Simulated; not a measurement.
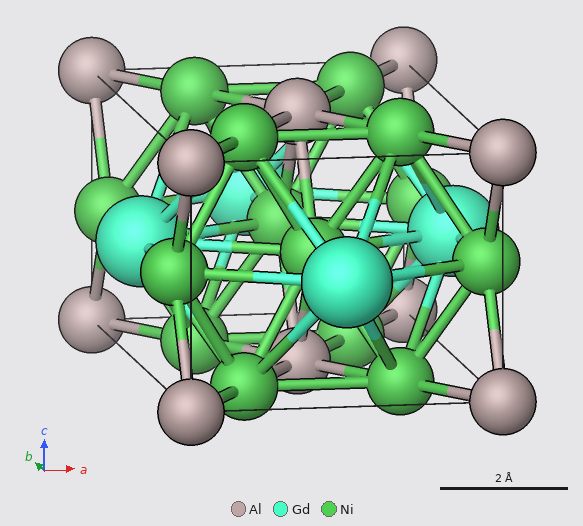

Drawn in the ball-and-stick manner and seen slightly off an axis. The wireframe shows the conventional unit cell.

Formula?

GdAlNi₄. The cell holds 2 Gd, 2 Al, 8 Ni, counting shared atoms by their share.

Which of the Bravais lattices applies?

Base-centred orthorhombic.

Identify the space group.

Cmmm (No. 65), with Al on 2a, Gd on 2c, Ni on 4j and Ni on 4e.

Starting structure: a structure listed in the Materials Project. Earlier steps of the study, as a rule a relaxation of our own, may have changed the cell and positions, so they can lie some per cent off the listed ones. It went into a calculation with the program.

The r2SCAN single point behind this (6 atoms in its input) took 53 s of wall time on 8 threads of Arm Neoverse V2, with a peak memory of 1.4 GiB. The host was shared, and the program was a development build.
